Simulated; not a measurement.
TaAs

The calculation's input:

```
crystal:
  lattice:
    - [-1.7218133622, 1.7218133622, 5.8679415361]
    - [1.7218133622, -1.7218133622, 5.8679415361]
    - [1.7218133622, 1.7218133622, -5.8679415361]
  atoms:
    - { symbol: Ta, position: [0.4999673, 0.4999673, 0.0] }
    - { symbol: Ta, position: [0.2499673, 0.7499673, 0.5] }
    - { symbol: As, position: [0.08263212, 0.08263212, 0.0] }
    - { symbol: As, position: [0.83263212, 0.33263212, 0.5] }
hamiltonian:
  xc: blyp
  pseudopotentials: { kind: paw }
kpoints:
  mp_grid: { grid: [11, 11, 11] }
scf:
  occupations: { method: fermi_dirac, width: 0.05 }
output:
  forces: true
  stress: true
  write_density: true
  write_potential: true
  elf: true
  volumetric_format: npy
relax:
  f_tol: 0.01
  max_steps: 40
  cell: { stress_tol: 0.05 }
```

Launched as:

```sh
dft run input.yaml --threads 2 --pin off --max-ram 5632MiB --backend cpu --events-out ev --progress --plain --runs-dir out
```

Below, planes, directions and counts refer to the conventional cell (a = 3.51 Å, b = 3.51 Å, c = 12.00 Å, α = 90.00°, β = 90.00°, γ = 90.00°).

The fields are those of the run's last geometry, not of the input's.

Space group I4₁md; a cell that goes back to a database of computed crystals (as listed there, or changed since), not necessarily the ambient phase.

Level of theory: Kohn-Sham DFT of a periodic cell, BLYP, built-in PAW.

Q: What will maps of the valence pseudo-density and electron localisation function show?

A: Ta–As (2.66 Å): ρ is about 0.38 e/Å³ halfway; the ELF is about 0.40 at the midpoint.

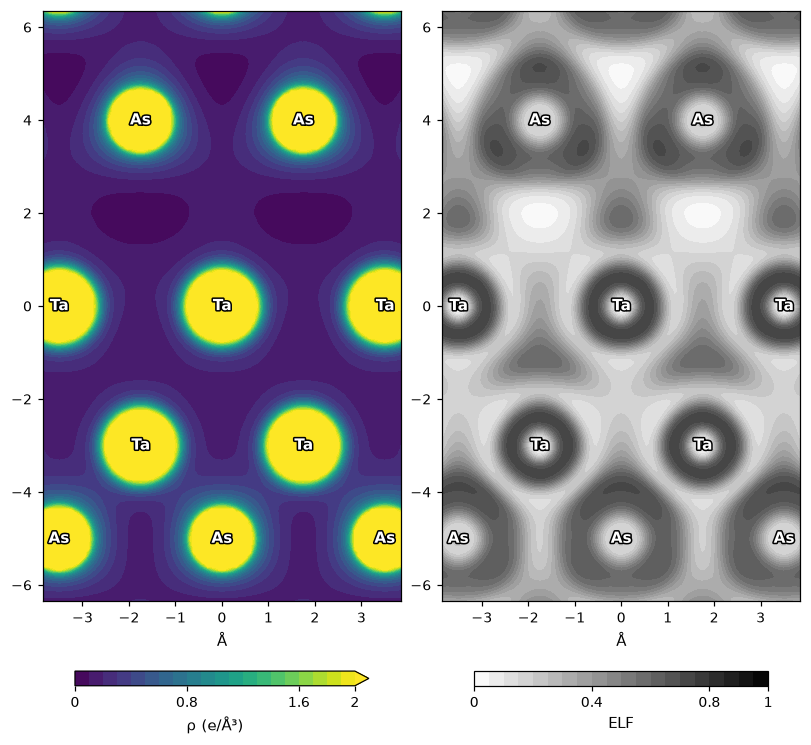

Computed valence pseudo-density and electron localisation function on the (010) plane of the conventional cell, in this order. 

Run time: the BLYP cell relaxation behind this (4 atoms in its input) took 55 s of wall time on 2 threads of Intel Xeon Platinum 8488C (Sapphire Rapids), with a peak memory of 0.6 GiB. The host was shared, so the time is rough. The program was a development build.
